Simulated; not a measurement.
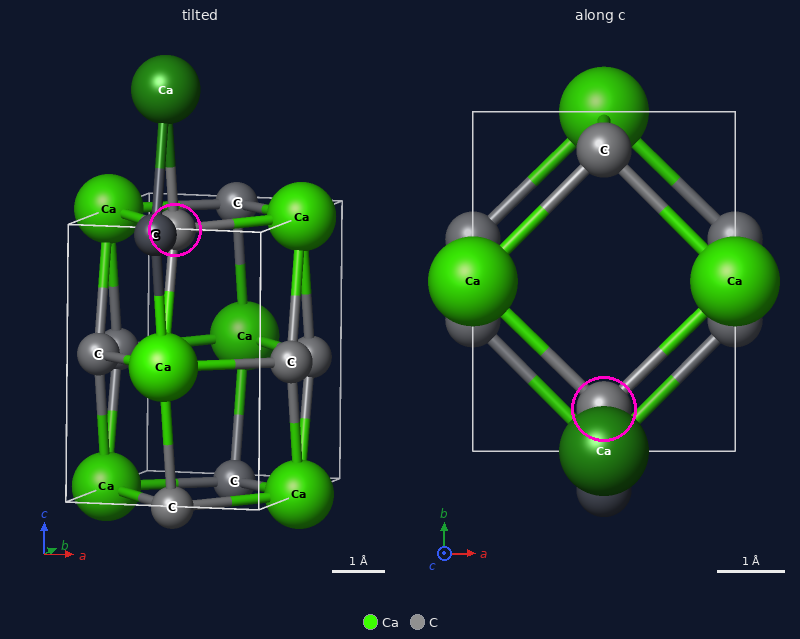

An orthographic ball-and-stick view of the structure, slightly off an axis and along the c axis. One drawn cell (a repeat of the simulation cell) is framed, with atoms on its boundary repeated. The neighbours of the ringed atom that lie outside the box are added in fainter colours.

Cell constants: a = 3.95 Å, b = 5.12 Å, c = 5.44 Å, α = 88.47°, β = 90.00°, γ = 90.00°.

Pairs joined by sticks: C–C up to 1.76 Å, C–Ca up to 3.28 Å (cut-off distances).

Question: Determine the stoichiometry.

Answer: CaC$_{2}$. The cell holds 2 Ca, 4 C, counting shared atoms by their share.

Question: What is the topology of the bonding, in broad terms?

Answer: The bonds build a three-dimensional framework.

The initial geometry was a structure listed in the Materials Project. The cell was then strained or its atoms displaced on purpose. It was the input of a calculation with the program.

At this level of theory the cell isn't at rest (force components up to 4.3 eV/Å), so its distances can differ from those at equilibrium, the more so the softer the solid.

Run time: the PBE single point behind this (3 atoms in its input) took 17 s of wall time on one thread (processor not recorded). The program was a development build.
